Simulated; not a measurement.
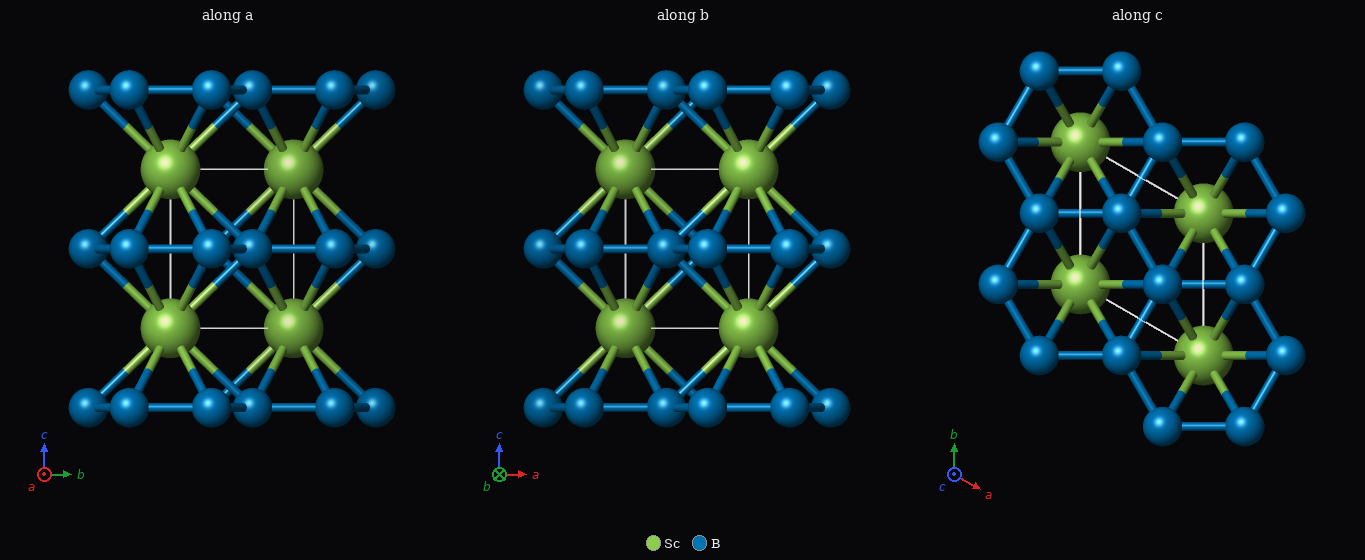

View along the a axis, along the b axis and along the c axis, drawn as a ball-and-stick model. The frame is the conventional unit cell; atoms at its boundary are shown with their periodic copies. Some atoms of the next cells are drawn as well.

The composition is ScB$_{2}$.

Identify the structure type.

AlB₂ type.

What lies around Sc?

Twelve B.

What kind of network do the bonds form?

The bonds build a three-dimensional framework.

The structure was taken from a structure as deposited in the Crystallography Open Database. Earlier steps of the study may have refined or changed the cell and positions. It was set up as input for a calculation with the program.

Cost: the PBE+D4 relaxation behind this (3 atoms in its input) lasted 0.25 s of wall time on one thread (processor not recorded). The program was a development build.
